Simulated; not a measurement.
Density-of-states calculation of EuGe$_{2}$ (part 1 of 2)

System: EuGe$_{2}$ (3 atoms in the cell).
Method: DFT PBE0 form with exact-exchange fraction 0.3, scalar-relativistic, plane waves, PAW, spin-polarised.

The structure derives from a Materials Project entry. Figures and captions count atoms from 1; the log counts them from 0 in places.

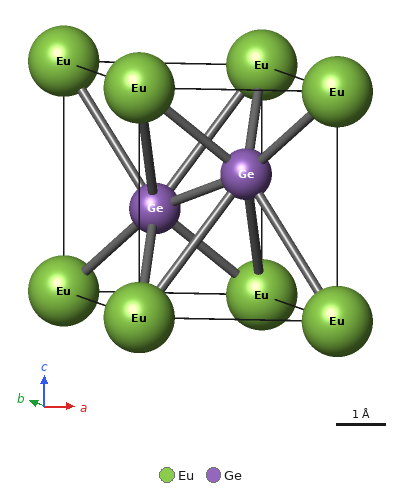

Figure 1. The structure as given in the input (ball-and-stick view of the cell of the calculation, seen slightly off an axis).

### Input file
```yaml
crystal:
  lattice:
    - [4.1248700087, 0.0, 0.0]
    - [-2.0624350044, 3.5722422148, 0.0]
    - [0.0, 0.0, 4.7898835038]
  atoms:
    - { symbol: Eu, position: [0.0, 0.0, 0.0], spin: 7.57 }
    - { symbol: Ge, position: [0.6666666667, 0.3333333333, 0.5969324851] }
    - { symbol: Ge, position: [0.3333333333, 0.6666666667, 0.4030675149] }
basis:
  ecutwfc: 420
  ecutrho_ratio: 4
kpoints:
  mp_grid: { grid: [6, 6, 4] }
hamiltonian:
  xc: { exchange: pbe, correlation: pbe, exx: { coeff: 0.3 } }
scf:
  occupations: { method: gaussian, width: 0.05 }
  n_extra_bands: 15
output:
  forces: true
  stress: true
  eigenvalues: true
  populations: true
  hubbard: { sites: [{ species: Eu, l: f }] }
  dos: { projected: true, de: 0.02 }
magnetization:
  spin_polarized: true
checkpoint:
  read: start.run
  write: ck
  compress: false
  write_wavefunctions: false
  write_every: 100000
```

Hardware: 4 threads of Arm Neoverse V1, 24 GiB of memory available, shared host.

Launch command:
```bash
dft run input.yaml --threads 4 --pin off --max-ram 6144MiB --backend cpu --events-out ev --progress --plain --runs-dir out
```

### Log
```
Warning: output.stress: scf.convergence.dr2_threshold = 1e-7 eV (the SCF's general default) is looser than the 3e-10 eV advised for a printed stress (1e-10 eV for each atom of the cell: 3). What an SCF threshold leaves in a stress goes as its square root, and in the free energy as the threshold itself, and one threshold admits the most on a small cell: of the crystals measured, under no hybrid functional and no lock of the moments, on runs that ended without the residual-converged pass, on stresses that held no estimate of that error, the worst erred by over 100 MPa in a component at 1e-7 eV an atom and by under 5 at 1e-10. Set scf.convergence.dr2_threshold to 3e-10 eV or tighter. The threshold is an SCF's pass mark: one that does not reach it within its budget of iterations ends unconverged, or closes short of it on a stop that the run arms, and scf.convergence.dr2_threshold's page says what that costs each kind of run
Warning: output.stress: scf.exx.energy_threshold = 1e-6 eV is looser than the 3e-8 eV advised for a stress under a hybrid functional (1e-8 eV for each atom of the cell: 3). Every SCF of the exchange loop can meet its threshold on dr2 while the loop round them stops early: no threshold on dr2 bounds what that leaves in the stress. Set scf.exx.energy_threshold to 3e-8 eV or tighter. The threshold is the loop's pass mark: a loop that does not reach it within its budget of cycles ends unconverged, and scf.exx.energy_threshold's page has the law
Warning: checkpoint.read: hamiltonian.xc differs: saved pbe, current {"exchange":"pbe","correlation":"pbe","exx":{"coeff":0.3,"omega":null}}; the SCF iterates under this deck's functional from the saved state
Warning: checkpoint.read: the saved state's DFT+U term is not this run's: `term`: saved present, current none. As far as this difference goes, the run starts from the state without its orbitals and occupation matrices. It converges under its own deck, and can end on the saved state's solution where another lies lower in energy: compare its result with that of a run that reads no state
Eu: projections on atomic orbitals take those of the free atom [Kr 4d10] 4f7 5s2 5p6 5d0 6s2, of charge +0.00 (hamiltonian.pseudopotentials.projection_atoms); the dataset's partial waves leave at most 1.0e-3 of an orbital's norm unspanned inside its sphere
scf.n_extra_bands = 15 over 23 filled bands (N_el = 45.0): the run solves 38 bands
Engine: dft, aarch64-unknown-linux-gnu
Pseudopotentials: kind: paw
Pseudopotential: Eu, paw, valence charge 17, recommended cutoff 420 eV (normal), Eu.paw
Pseudopotential: Ge, paw, valence charge 14, recommended cutoff 420 eV (normal), Ge.paw
Functional definition: unnamed
  parameter a_1 = 0.3
  exchange = (1 - a_1)*pbe_x + a_1*exact_x
  correlation = pbe_c
Crystal: 3 atoms, lattice volume = 70.579 Å³
Basis set: ecut = 420 eV, 1349 PW (Γ), exchange–correlation on 60×60×72 points (8 copies of the dense FFT grid, shifted against one another)
Bands: 38, of which v1, the nominal top of the filled ones, is band 23 counted from 1 (22 counted from 0)
Symmetry: 12 space group operations
Space group: P-3m1 (ITA 164), of the structure as read, at distance tolerance 4.1e-5 Å
Magnetic group: BNS 164.85 (UNI 1315), of the structure as read, at distance tolerance 4.1e-5 Å
k-points: 24 of 144
Non-local potential: Eu, projectors of the file, l = 0: 3, l = 1: 2, l = 2: 2, l = 3: 3
Non-local potential: Ge, projectors of the file, l = 0: 2, l = 1: 2, l = 2: 3, l = 3: 1
PAW form: soft (Blöchl's): semilocal exchange-correlation on the pseudo side does not see the compensation charge
PAW frozen core: Eu, regenerated for the run's functional, and the local potential with it (the file was generated under x = pbe(κ = 0.804, μ = 0.2195149727645171), c = pbe(β = 0.06672455060314922))
PAW frozen core: Ge, regenerated for the run's functional, and the local potential with it (the file was generated under x = pbe(κ = 0.804, μ = 0.2195149727645171), c = pbe(β = 0.06672455060314922))
PAW one-centre angular grid: Eu, 590 points (default); XC on 64 Gauss nodes
PAW one-centre angular grid: Ge, 590 points (default); XC on 64 Gauss nodes
Initial density: read from a saved state, or passed on in memory by an earlier SCF of this step, an earlier step, the calling program or the single point that the run made first
Starting moments: Σ|m| = 7.57 μB on 1 of 3 sites; this step starts from the density that it was given
Initial wavefunctions: pseudopotential atomic-orbital guess
Functional: x = 0.7 pbe(κ = 0.804, μ = 0.2195149727645171) + 0.3 exact, c = pbe(β = 0.06672455060314922)
Frozen-core exchange: fock
iter 1 solved again at ethr=3.41e-4 eV; its pass at ethr=1.00e-1 eV (dr2=1.54e-1 eV) is discarded
SCF iter   1: F=—  HF=-17360.238453 eV  |F-HF|=—  |Δ(HF+E_count)|=         —  Δρ=1.19e-2 (↑1.19e-2 ↓5.59e-3)  dr2=3.84e-1  dr2_m=1.40e-2  M=6.954 μB ∫|m|=7.109 μB  β_m=0.30  ethr=3.41e-4  ⟨swp⟩=4.6  Hψ=9165  notcnv=0
preconditioner: auto → none  [insulator: Δε(μ)=0.246 eV  Ē_g=14.346 eV  σ=0.050 eV  W_gap=0.58  n_scr=20 (ndim 8)  ℏωp=19.8 eV  f_vac=0.000  D(μ)=0.60/eV (n_scr^D=0)]
iter 2 solved again at ethr=2.69e-5 eV; its pass at ethr=3.17e-4 eV (dr2=1.21e-2 eV) is discarded
SCF iter   2: F=—  HF=-17360.199115 eV  |F-HF|=—  |Δ(HF+E_count)|=   3.93e-2  Δρ=3.68e-3 (↑3.68e-3 ↓3.20e-3)  dr2=3.06e-1  dr2_m=9.36e-4  M=6.958 μB ∫|m|=7.144 μB  β_m=0.30  ethr=2.69e-5  ⟨swp⟩=2.0  Hψ=7491  notcnv=0
SCF iter   3: F=—  HF=-17360.193238 eV  |F-HF|=—  |Δ(HF+E_count)|=   5.88e-3  Δρ=2.39e-3 (↑2.39e-3 ↓2.05e-3)  dr2=2.83e-1  dr2_m=2.53e-4  M=6.958 μB ∫|m|=7.137 μB  β_m=0.41  ethr=2.62e-5  ⟨swp⟩=3.3  Hψ=3942  notcnv=0
SCF iter   4: F=—  HF=-17360.192254 eV  |F-HF|=—  |Δ(HF+E_count)|=   9.84e-4  Δρ=1.24e-3 (↑1.24e-3 ↓1.06e-3)  dr2=2.79e-1  dr2_m=7.02e-5  M=6.958 μB ∫|m|=7.138 μB  β_m=0.48  ethr=1.14e-5  ⟨swp⟩=2.0  Hψ=3141  notcnv=0
SCF iter   5: F=—  HF=-17360.191886 eV  |F-HF|=—  |Δ(HF+E_count)|=   3.68e-4  Δρ=3.27e-4 (↑3.27e-4 ↓2.68e-4)  dr2=7.89e-5  dr2_m=6.25e-6  M=6.958 μB ∫|m|=7.139 μB  β_m=0.54  ethr=2.89e-6  ⟨swp⟩=2.1  Hψ=3058  notcnv=0
SCF iter   6: F=—  HF=-17360.191889 eV  |F-HF|=—  |Δ(HF+E_count)|=   3.08e-6  Δρ=5.09e-5 (↑5.09e-5 ↓4.46e-5)  dr2=2.91e-6  dr2_m=2.67e-7  M=6.958 μB ∫|m|=7.140 μB  β_m=0.54  ethr=1.75e-7  ⟨swp⟩=3.5  Hψ=3935  notcnv=0
SCF iter   7: F=—  HF=-17360.191889 eV  |F-HF|=—  |Δ(HF+E_count)|=   1.43e-7  Δρ=1.95e-5 (↑1.95e-5 ↓1.86e-5)  dr2=3.56e-7  dr2_m=3.67e-8  M=6.958 μB ∫|m|=7.140 μB  β_m=0.75  ethr=6.48e-9  ⟨swp⟩=3.9  Hψ=4837  notcnv=0
SCF iter   8: F=-17360.191889 eV  HF=-17360.191889 eV  |F-HF|=2.74e-8  |Δ(HF+E_count)|=   1.86e-9  Δρ=4.15e-6 (↑4.15e-6 ↓1.85e-6)  dr2=2.01e-8  dr2_m=1.96e-9  M=6.958 μB ∫|m|=7.140 μB  ethr=7.90e-10  ⟨swp⟩=3.8  Hψ=4023  notcnv=0  defer=1
SCF 1 converged in 8 iterations: F = -17360.191889 eV  dr2 = 2.01e-8
  Residual-converged pass: ⟨swp⟩=3.2  Hψ=3595  notcnv=0  max |occ|·‖R‖ = 6.6e-6 eV (tolerance 6.7e-6 eV)  dr2=2.35e-8  dr2_m=2.27e-9  dr2_onsite=2.24e-8  max |Δocc| = 3.9e-11
  greatest PAW one-centre occupation: 0.998 electrons in one spin orbital (limit 2), on the Ge atom at site 2 (counted from 0), in its partial waves of l = 2
hybrid outer 1: dexx = +7.561e-1 eV, tail = 5.90e0 eV
Initial density: handed on by an earlier stage of this run
Initial wavefunctions: those handed on with the density
Frozen-core exchange: fock
SCF iter   1: F=—  HF=-17361.117954 eV  |F-HF|=—  |Δ(HF+E_count)|=         —  Δρ=1.54e-2 (↑1.54e-2 ↓8.28e-4)  dr2=1.71e-1  dr2_m=3.84e-2  M=6.958 μB ∫|m|=7.191 μB  β_m=0.30  ethr=6.55e-2  ⟨swp⟩=2.0  Hψ=3335  notcnv=0
preconditioner: auto → none  [insulator: Δε(μ)=0.328 eV  Ē_g=12.553 eV  σ=0.050 eV  W_gap=1.00  n_scr=20 (ndim 8)  ℏωp=18.2 eV  f_vac=0.000  D(μ)=0.00/eV (n_scr^D=0)]
SCF iter   2: F=—  HF=-17361.046081 eV  |F-HF|=—  |Δ(HF+E_count)|=   7.19e-2  Δρ=4.79e-3 (↑4.79e-3 ↓1.56e-3)  dr2=1.33e-2  dr2_m=5.45e-3  M=6.958 μB ∫|m|=7.168 μB  β_m=0.34  ethr=3.47e-4  ⟨swp⟩=3.7  Hψ=4753  notcnv=0
SCF iter   3: F=—  HF=-17361.045017 eV  |F-HF|=—  |Δ(HF+E_count)|=   1.06e-3  Δρ=1.66e-3 (↑1.66e-3 ↓1.15e-3)  dr2=5.83e-3  dr2_m=9.18e-4  M=6.958 μB ∫|m|=7.163 μB  β_m=0.54  ethr=1.48e-5  ⟨swp⟩=3.5  Hψ=4090  notcnv=0
SCF iter   4: F=—  HF=-17361.045376 eV  |F-HF|=—  |Δ(HF+E_count)|=   3.59e-4  Δρ=8.01e-4 (↑8.01e-4 ↓1.86e-4)  dr2=5.91e-3  dr2_m=1.39e-4  M=6.958 μB ∫|m|=7.163 μB  β_m=0.54  ethr=1.24e-6  ⟨swp⟩=3.5  Hψ=3840  notcnv=0
SCF iter   5: F=—  HF=-17361.045347 eV  |F-HF|=—  |Δ(HF+E_count)|=   2.85e-5  Δρ=3.24e-5 (↑3.12e-5 ↓3.24e-5)  dr2=1.56e-6  dr2_m=2.31e-7  M=6.958 μB ∫|m|=7.162 μB  β_m=0.63  ethr=5.03e-7  ⟨swp⟩=3.1  Hψ=3493  notcnv=0
SCF iter   6: F=—  HF=-17361.045348 eV  |F-HF|=—  |Δ(HF+E_count)|=   6.58e-7  Δρ=1.27e-5 (↑1.27e-5 ↓1.11e-5)  dr2=1.59e-7  dr2_m=3.42e-8  M=6.958 μB ∫|m|=7.161 μB  β_m=0.59  ethr=3.46e-9  ⟨swp⟩=4.0  Hψ=5741  notcnv=0
SCF iter   7: F=—  HF=-17361.045348 eV  |F-HF|=—  |Δ(HF+E_count)|=   1.52e-7  Δρ=1.37e-5 (↑1.37e-5 ↓4.38e-6)  dr2=9.83e-8  dr2_m=3.30e-8  M=6.958 μB ∫|m|=7.161 μB  β_m=0.72  ethr=3.53e-10  ⟨swp⟩=3.5  Hψ=4641  notcnv=0
SCF iter   8: F=—  HF=-17361.045348 eV  |F-HF|=—  |Δ(HF+E_count)|=   1.85e-9  Δρ=1.89e-6 (↑1.89e-6 ↓6.86e-7)  dr2=2.43e-9  dr2_m=7.01e-10  M=6.958 μB ∫|m|=7.161 μB  β_m=0.72  ethr=2.19e-10  ⟨swp⟩=3.0  Hψ=3480  notcnv=0
SCF iter   9: F=—  HF=-17361.045348 eV  |F-HF|=—  |Δ(HF+E_count)|=  4.18e-10  Δρ=6.72e-7 (↑6.72e-7 ↓2.54e-7)  dr2=2.61e-10  dr2_m=6.69e-11  M=6.958 μB ∫|m|=7.161 μB  β_m=0.86  ethr=5.40e-12  ⟨swp⟩=3.8  Hψ=4755  notcnv=0
SCF iter  10: F=-17361.045348 eV  HF=-17361.045348 eV  |F-HF|=4.00e-11  |Δ(HF+E_count)|=  2.91e-11  Δρ=1.48e-7 (↑1.48e-7 ↓8.11e-8)  dr2=4.43e-11  dr2_m=2.18e-12  M=6.958 μB ∫|m|=7.161 μB  ethr=1.00e-12  ⟨swp⟩=2.7  Hψ=2973  notcnv=0
SCF 2 converged in 10 iterations: F = -17361.045348 eV  dr2 = 4.43e-11
  Residual-converged pass: ⟨swp⟩=3.3  Hψ=3874  notcnv=0  max |occ|·‖R‖ = 2.7e-7 eV (tolerance 2.7e-7 eV)  dr2=4.75e-11  dr2_m=1.70e-12  dr2_onsite=6.97e-12  max |Δocc| = 1.6e-15
hybrid outer 2: dexx = +2.935e-2 eV, tail = 7.94e-2 eV, first dr2_mag = 3.84e-2 eV (risen), magnetization grown 1.0126 times (not accepted), Δε = 6.06e-1 eV (about 4.41e-1 eV left of the loop's levels), ΔF = 1.53e-1 eV/Å (tail 1.29e0)
Frozen-core exchange: fock
SCF iter   1: F=—  HF=-17361.082043 eV  |F-HF|=—  |Δ(HF+E_count)|=         —  Δρ=2.57e-3 (↑2.57e-3 ↓2.64e-4)  dr2=4.22e-3  dr2_m=1.16e-3  M=6.958 μB ∫|m|=7.160 μB  β_m=0.30  ethr=8.82e-4  ⟨swp⟩=2.3  Hψ=3668  notcnv=0
preconditioner: auto → none  [insulator: Δε(μ)=0.502 eV  Ē_g=14.678 eV  σ=0.050 eV  W_gap=1.00  n_scr=20 (ndim 8)  ℏωp=19.8 eV  f_vac=0.000  D(μ)=0.00/eV (n_scr^D=0)]
SCF iter   2: F=—  HF=-17361.080726 eV  |F-HF|=—  |Δ(HF+E_count)|=   1.32e-3  Δρ=2.83e-4 (↑2.81e-4 ↓2.83e-4)  dr2=6.93e-4  dr2_m=3.21e-5  M=6.958 μB ∫|m|=7.155 μB  β_m=0.35  ethr=7.28e-6  ⟨swp⟩=3.3  Hψ=3963  notcnv=0
SCF iter   3: F=—  HF=-17361.080735 eV  |F-HF|=—  |Δ(HF+E_count)|=   8.50e-6  Δρ=1.33e-4 (↑1.33e-4 ↓5.63e-5)  dr2=6.41e-4  dr2_m=5.03e-6  M=6.958 μB ∫|m|=7.154 μB  β_m=0.47  ethr=4.91e-8  ⟨swp⟩=3.7  Hψ=4671  notcnv=0
SCF iter   4: F=—  HF=-17361.080736 eV  |F-HF|=—  |Δ(HF+E_count)|=   1.11e-6  Δρ=5.63e-5 (↑5.63e-5 ↓1.72e-5)  dr2=1.49e-6  dr2_m=6.88e-7  M=6.958 μB ∫|m|=7.154 μB  β_m=0.48  ethr=1.29e-8  ⟨swp⟩=3.2  Hψ=3666  notcnv=0
SCF iter   5: F=—  HF=-17361.080736 eV  |F-HF|=—  |Δ(HF+E_count)|=   3.06e-8  Δρ=1.67e-5 (↑1.67e-5 ↓7.64e-6)  dr2=9.43e-8  dr2_m=7.82e-8  M=6.958 μB ∫|m|=7.154 μB  β_m=0.58  ethr=3.32e-9  ⟨swp⟩=3.1  Hψ=3689  notcnv=0
SCF iter   6: F=—  HF=-17361.080736 eV  |F-HF|=—  |Δ(HF+E_count)|=   1.19e-7  Δρ=3.41e-6 (↑3.41e-6 ↓2.70e-6)  dr2=1.37e-9  dr2_m=5.38e-9  M=6.958 μB ∫|m|=7.154 μB  β_m=0.66  ethr=2.10e-10  ⟨swp⟩=3.6  Hψ=4464  notcnv=0
SCF iter   7: F=—  HF=-17361.080736 eV  |F-HF|=—  |Δ(HF+E_count)|=   1.21e-8  Δρ=9.66e-7 (↑9.66e-7 ↓6.95e-7)  dr2=4.29e-10  dr2_m=3.45e-10  M=6.958 μB ∫|m|=7.154 μB  β_m=0.67  ethr=3.04e-12  ⟨swp⟩=4.2  Hψ=5214  notcnv=0
SCF iter   8: F=-17361.080736 eV  HF=-17361.080736 eV  |F-HF|=7.28e-12  |Δ(HF+E_count)|=  3.24e-10  Δρ=1.65e-7 (↑1.65e-7 ↓1.27e-7)  dr2=1.29e-11  dr2_m=1.05e-11  M=6.958 μB ∫|m|=7.154 μB  ethr=1.00e-12  ⟨swp⟩=3.7  Hψ=4020  notcnv=0
SCF 3 converged in 8 iterations: F = -17361.080736 eV  dr2 = 1.29e-11
  Residual-converged pass: ⟨swp⟩=2.9  Hψ=3109  notcnv=0  max |occ|·‖R‖ = 2.7e-7 eV (tolerance 2.7e-7 eV)  dr2=1.32e-11  dr2_m=1.05e-11  dr2_onsite=7.12e-12  max |Δocc| = 9.0e-23
hybrid outer 3: dexx = +1.690e-3 eV, tail = 3.52e-3 eV, magnetization grown 1.0024 times (not accepted), Δε = 4.87e-1 eV (about 3.02e-1 eV left of the loop's levels), ΔF = 3.73e-3 eV/Å (tail 2.71e-1)
Frozen-core exchange: fock
```

Timing: the run behind this (3 atoms in its input) took 97 s of wall time on 4 threads of Arm Neoverse V1. The machine was shared with other jobs. The program was a development build.
